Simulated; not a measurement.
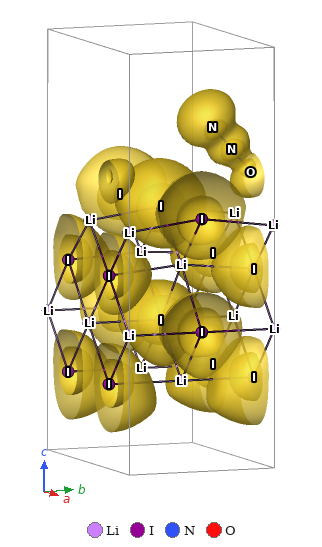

Figure 1: Li$_{8}$I$_{8}$N$_{2}$O (slab). Isosurface of the electron localisation function at 0.65 (yellow), seen slightly off an axis. Only the valence region is drawn (cores and ρ < 0.01 e/Å³ removed). Sticks mark near contacts.

Relaxed with some atoms or directions held in place (force components of up to 0.5 eV/Å remain).

Method: DFT PBE+D3(BJ), scalar-relativistic, plane waves, PAW.

What do the ELF domains correspond to?

At this value the surface marks out eight regions wrapped around I (the valence shell of each) and one joined region spread over several atoms (N, O), in which their bonds and any lone pairs are merged, counted in one cell of 19 atoms. Counts are for one cell; the picture repeats the cell along the surface. Along the contacts the grid gives the following. N–N (1.13 Å): the ELF peaks at about 0.80 between the atoms (inside overlapping PAW spheres, so only a guide): a short, multiple covalent bond. N–O (1.20 Å): the ELF peaks at about 0.80 between the atoms (inside overlapping PAW spheres, so only a guide); a covalent bond.

Does the calculation make it a metal, or give it a gap?

It is gapped, with a Kohn–Sham gap of 2.9 eV at the computed k-points, an upper bound to the gap of this method.

The PBE+D3(BJ) relaxation behind this (19 atoms in its input) took 5.1 min on 4 threads of Arm Neoverse V2, with a peak memory of 2.4 GiB. Launch command: `dft run input.yaml --threads 4 --pin off --max-ram 10240MiB --backend cpu --events-out ev --progress --plain --runs-dir out`. The host was shared, and the program was a development build.
